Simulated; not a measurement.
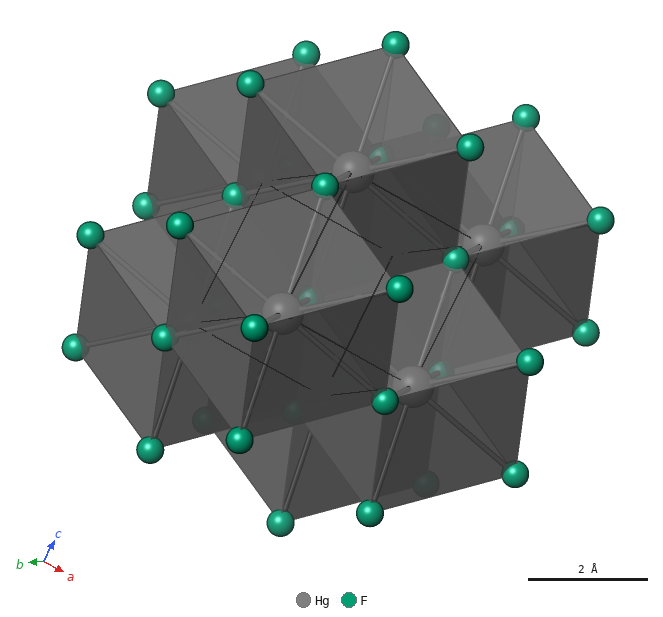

The figure gives a polyhedral picture of the atoms, viewed from a general direction. Atoms at the boundary of the simulation cell (the box) are drawn once for each face, edge or corner they touch. Some atoms of the next cells are drawn as well.

The calculation's input:
```yaml
crystal:
  lattice:
    - [0.0, 2.77, 2.5484]
    - [2.77, 0.0, 2.5484]
    - [2.77, 2.77, 0.0]
  atoms:
    - { symbol: Hg, position: [0.0, 0.0, 0.0] }
    - { symbol: F, position: [0.25, 0.25, 0.25] }
    - { symbol: F, position: [0.75, 0.75, 0.75] }
basis:
  ecutwfc: 500
kpoints:
  mp_grid: { grid: [8, 8, 8] }
hamiltonian:
  xc: r2scan
scf:
  occupations: { method: gaussian, width: 0.05 }
output:
  forces: true
  stress: true
  eigenvalues: true
  write_density: true
  write_potential: true
  elf: true
  volumetric_format: npy
```
Run as:
```sh
dft run input.yaml --threads 1 --pin off --max-ram 2560MiB --backend cpu --events-out ev --progress --plain --runs-dir out
```

Calculation details: unnamed code, DFT r2SCAN, scalar-relativistic, plane waves, PAW; plane waves to 500 eV, k-point mesh 8×8×8, Gaussian smearing of 0.05 eV, no spin polarisation.

### What does the calculation say: metal or gapped?

A semiconductor at this level, with a gap of 1.40 eV on the k-mesh (the true edges may lie between mesh points, so the gap can be somewhat smaller).

### Would the cell expand or shrink if it could?

The computed pressure is 11.2 GPa (compressed: it would expand). The stress isn't hydrostatic: its largest component is 15.9 GPa in size.

The initial geometry was a structure as deposited in the Crystallography Open Database. The cell was then strained or its atoms displaced on purpose. It was run through an electronic-structure code as a DFT input.

At this level of theory the run's own cell isn't at rest (compressed, at 11 GPa), so its distances can differ from those at equilibrium, the more so the softer the solid.

The r2SCAN single point behind this (3 atoms in its input) needed 7.9 s (wall time) on one thread of Arm Neoverse V1, with a peak memory of 0.44 GiB. The host was shared, and the program was a development build.
